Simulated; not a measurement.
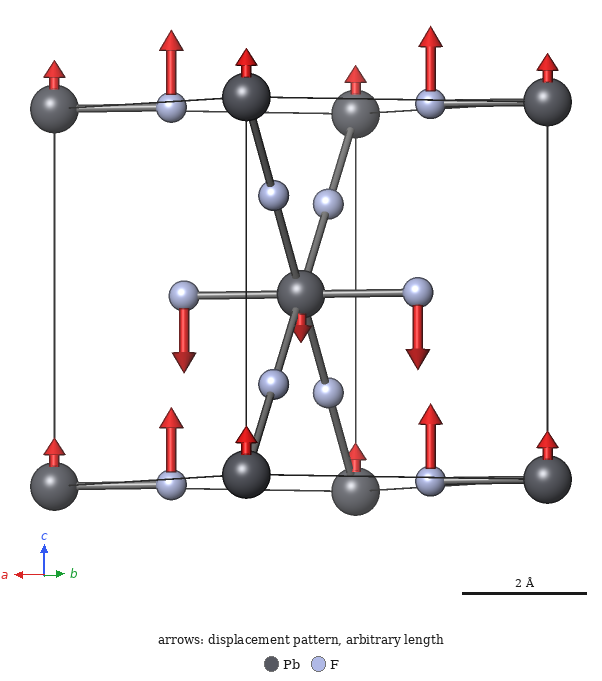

One vibrational mode of solid PbF4 at the zone centre of a doubled cell. Displacements are drawn as red arrows; their common scale and sign are arbitrary. A ball-and-stick model of the cell of the calculation, seen from a free direction.

Method: DFT PBEsol, scalar-relativistic, plane waves, PAW. Set-up: plane-wave cutoff 420 eV; k-point mesh 6 × 6 × 6; occupations gaussian; smearing width 0.05 eV; no spin polarisation.

Frequencies are those without the non-analytic (LO–TO) term.

What mode is this, and where does it lie in the spectrum?

This is a non-degenerate mode at 4.55 THz, level 10 of 23, counted from below (the three translations aside). The F (4c) atoms stay at rest; all motion is along c of the drawn cell; atoms of one kind move against one another, with no net shift of any sublattice; the kinetic energy is shared as Pb 53 %, F 47 %. It changes sign from one half of the doubled cell to the other: it belongs to the zone boundary, q = (0, 0, 1/2) in the reciprocal vectors of the undoubled cell.

The PBEsol phonon run behind this needed 4.3 min of wall time on 2 threads of Arm Neoverse V2, with a peak memory of 0.94 GiB. Command: `dft run input.yaml --threads 2 --pin off --max-ram 5120MiB --backend cpu --events-out ev --progress --plain --runs-dir out`. The host was shared with other jobs. The program was a development build.
